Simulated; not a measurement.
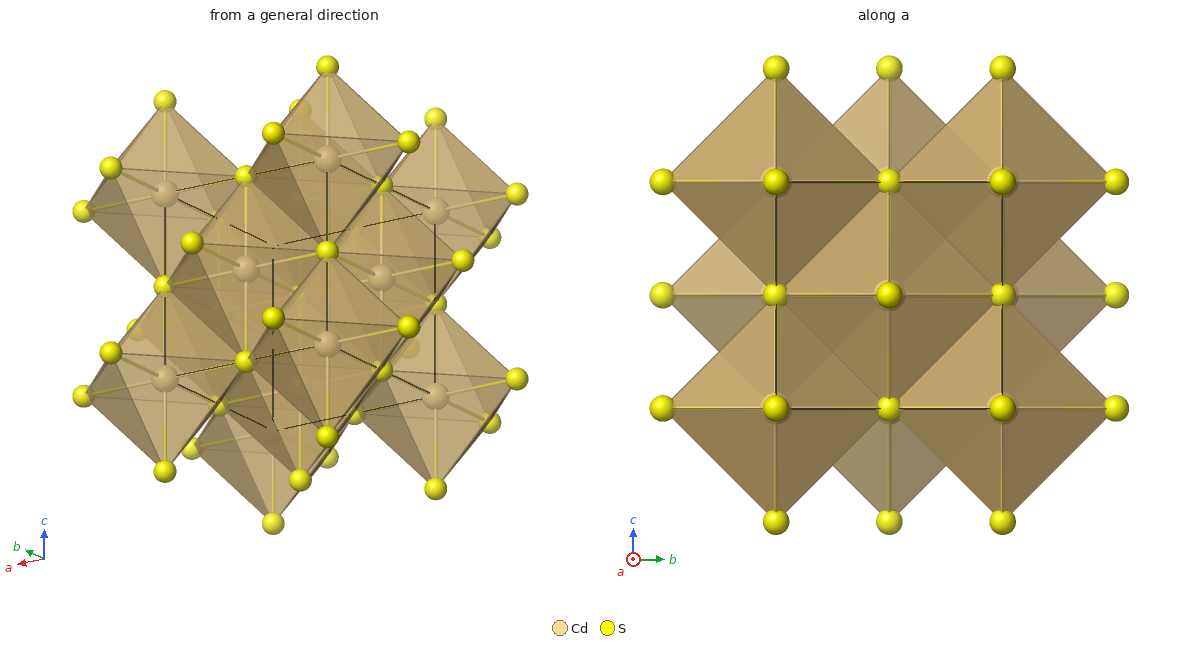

The figure gives a polyhedral picture of the atoms, viewed from a general direction and along the a axis. Lines trace the edges of the conventional unit cell. Some neighbours outside the box are added.

The composition is CdS.

> To which structure type does it belong?

Rock salt (NaCl type).

> How many neighbours does S have, and of what kind?

Each S has six Cd in an octahedral arrangement.

> Give the coordination environment of Cd.

Six S in an octahedral arrangement.

> How far does the bonding extend?

The bonds build a three-dimensional framework.

> What are the polyhedra, and do they share corners, edges or faces?

The polyhedra are CdS6 octahedra; they share corners and edges.

Starting structure: a structure listed in the Materials Project. The cell was then strained or its atoms displaced on purpose. It went into a calculation with the program.

Time and hardware: the PBEsol single point behind this (2 atoms in its input) took 2.2 s on one thread (processor not recorded). The command was `dft run input.yaml --threads 1 --pin off --max-ram 1331MiB --backend cpu --events-out ev --progress --plain --runs-dir out`. The program was a development build.
